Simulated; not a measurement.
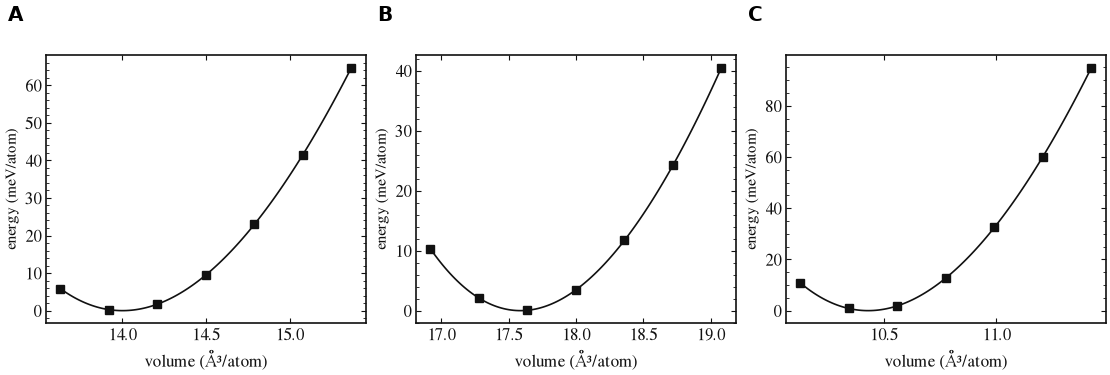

Each panel shows the energy against volume for one of these solids: Al₂Au, Fm-3m (No. 225); TaN, P-6m2 (No. 187); YN, Fm-3m (No. 225).

Method: all-electron LAPW DFT, no spin polarisation; energies at scaled volumes of the given cell, shape and fractions fixed, counted from the fit's minimum, third-order Birch-Murnaghan fit. Level: LDA.

Which panel belongs to which solid?

A is YN (energy from 0.27 meV/atom to 64.70 meV/atom, V0 14 Å³/atom, B0 182 GPa); B is Al₂Au (energy from 0.06 meV/atom to 40.50 meV/atom, V0 17.59 Å³/atom, B0 120 GPa); C is TaN (energy from 0.84 meV/atom to 94.90 meV/atom, V0 10.43 Å³/atom, B0 378 GPa).

For Al₂Au, limits of the calculation: spin-orbit coupling left out, heavy elements.

For TaN, limits of the calculation: the atomic fractions, and in a volume scan the shape, are frozen while scaling, which makes layered, chain and framework solids too stiff.

Run times: 3 timed runs behind this (LDA equation of state; inputs of 2 to 3 atoms) took 52 s to 2.6 min of wall time each, on 1 to 2 threads of various AMD EPYC processors. The hosts were shared, so the times are rough. The program was a development build.
